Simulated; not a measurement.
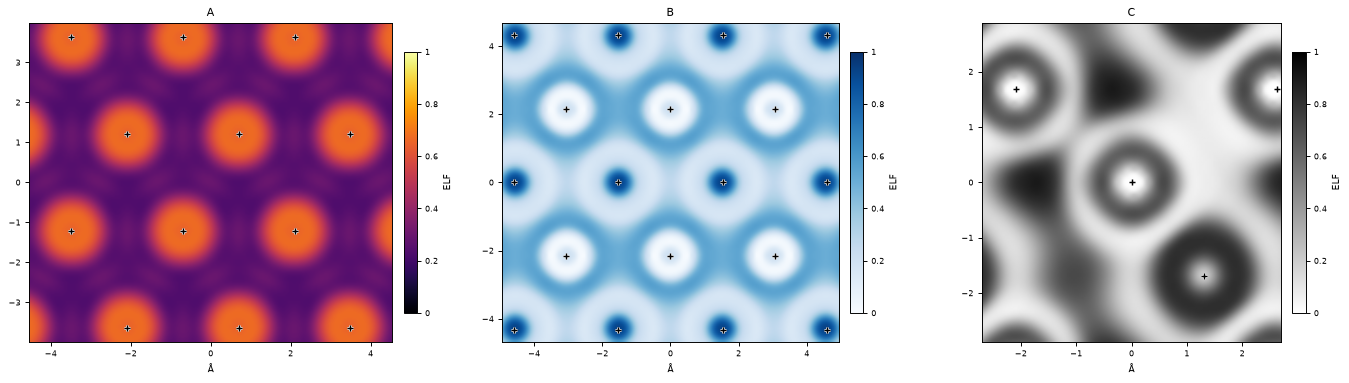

The electron localisation function of 3 systems, each on a plane through atoms (crosses mark nuclei in the plane).

The calculation used Kohn-Sham DFT of a periodic cell, PBE0, built-in PAW.

System 1: Pt, the (001) plane of the conventional cell. Space group P6₃/mmc; a cell that goes back to a database of computed crystals (as listed there, or changed since), not necessarily the ambient phase; computed pressure about −17 GPa in this cell.

System 2: Ti$_{2}$O, the (110) plane of the conventional cell. Space group P-3m1; not relaxed (largest force 0.9 eV/Å); computed pressure about 6 GPa in this cell.

```yaml
crystal:
  lattice:
    - [2.91940, 0.00000, 0.00000]
    - [-1.45970, 2.52827, 0.00000]
    - [0.00000, 0.00000, 4.71300]
  atoms:
    - { symbol: Ti, position: [0.33333, 0.66667, 0.72126] }
    - { symbol: Ti, position: [0.66667, 0.33333, 0.27874] }
    - { symbol: O, position: [0.00000, 0.00000, 0.00000] }
```

System 3: AlCu, the (101̄) plane of the conventional cell. Space group Pm-3m; a cell that goes back to a database of computed crystals (as listed there, or changed since), not necessarily the ambient phase; computed pressure about −6 GPa in this cell.

```
CELL_PARAMETERS angstrom
3.05630 0.00000 0.00000
0.00000 3.05630 0.00000
0.00000 0.00000 3.05630
ATOMIC_POSITIONS crystal
Cu 0.50000 0.50000 0.50000
Al 0.00000 0.00000 0.00000
```

**Match each panel to its system.**

Panel A is system 1, Pt: the plane holds Pt. Pt–Pt (2.80 Å): the ELF is about 0.30 at the midpoint: no localised pair shows between them. Panel B is system 3, AlCu: the plane holds Cu and Al. Al–Cu (2.65 Å): the ELF is about 0.40 at the midpoint. Panel C is system 2, Ti$_{2}$O: the plane holds Ti and O. Ti–O (2.14 Å): the ELF peaks at about 0.80 in the valence shell of O, 0.6 Å from its nucleus, and is about 0.10 at the midpoint: no localised pair shows between them.

Time and hardware: 3 timed runs behind this (PBE0 single point; inputs of 2 to 3 atoms) needed 14 to 72 s of wall time each, on 2 threads of AMD EPYC 7R13 (Zen 3) or Intel Xeon at 2.5 GHz (Skylake/Cascade Lake), plus one NVIDIA H100 GPU for 2 of the runs. Launch command of the longest: `dft run input.yaml --threads 2 --pin off --max-ram 5632MiB --backend cpu --events-out ev --progress --plain --runs-dir out`. The hosts were shared with other jobs. The program was a development build.
